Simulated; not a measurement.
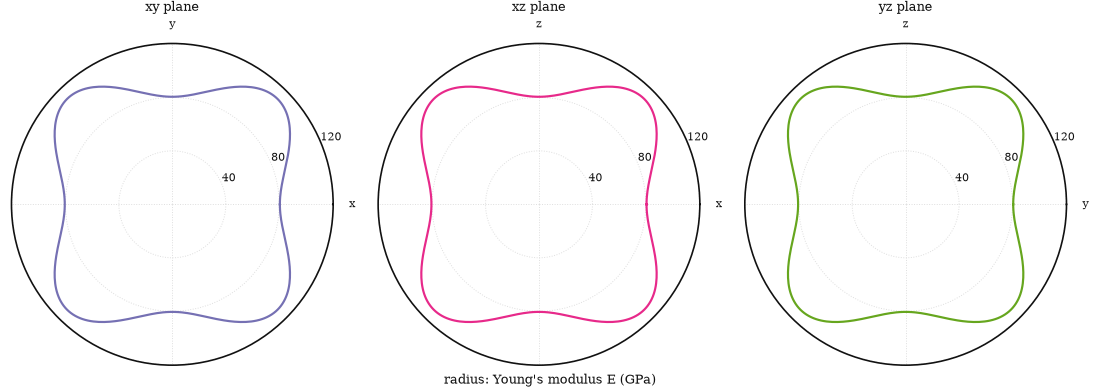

The plot gives the computed Young's modulus as a function of direction in the xy, xz and yz planes.

How it was computed, with an electronic-structure code: all-electron LAPW DFT, no spin polarisation; elastic constants in Voigt order on the axes of the given cell. Level: PBEsol.

For which of these solids was it computed?
A. C, Fd-3m (No. 227), 5.7 Å³/atom
B. BN, F-43m (No. 216), 6.0 Å³/atom
C. BeTe, F-43m (No. 216), 21.3 Å³/atom

C, BeTe: E along x, y, z: 80.5, 80.5, 80.5 GPa. The others give: C, E along x, y, z: 1020, 1020, 1020 GPa; BN, E along x, y, z: 708, 708, 708 GPa.

For BN, limits of the calculation: cell stressed by over 3 GPa.

For C, limits of the calculation: cell stressed by over 3 GPa.

Time and hardware: 3 timed runs behind this (PBEsol elastic-constant) needed 37 s to 2.3 min of wall time each, on one thread of Arm Neoverse V2 or Intel Xeon at 2.5 GHz (Skylake/Cascade Lake). Shared hosts; development build.
